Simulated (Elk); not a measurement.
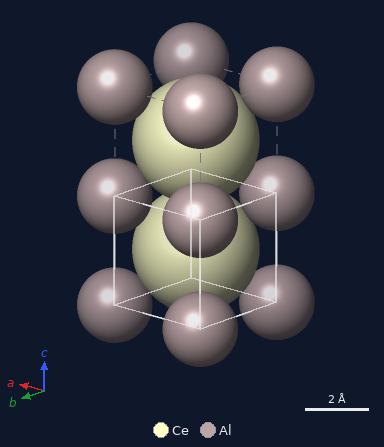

This space-filling model is shown from a general direction. A 1×1×2 array of cells is drawn; the conventional unit cell has the solid edges. Cell: a = 3.673 Å, b = 3.673 Å, c = 3.673 Å, α = 90.00°, β = 90.00°, γ = 90.00°.

What is this?

- The stoichiometry is CeAl.
- Space group Pm-3m (No. 221), lattice primitive cubic.
- It belongs to the family called caesium chloride (CsCl, B2) type.
- Atoms per cell: 2 (1 Ce, 1 Al).
- Each Ce has eight Al in a cubic arrangement at about 3.2 Å. The neighbours of Al are eight Ce in a cubic arrangement at about 3.2 Å.

The cell started as a structure listed in the Materials Project. Earlier steps of the study may have refined or changed the cell and positions. It was set up as input for a calculation with Elk.

Run time: the Elk run behind this (2 atoms in its input) lasted 0.03 s of wall time on one thread (processor not recorded).
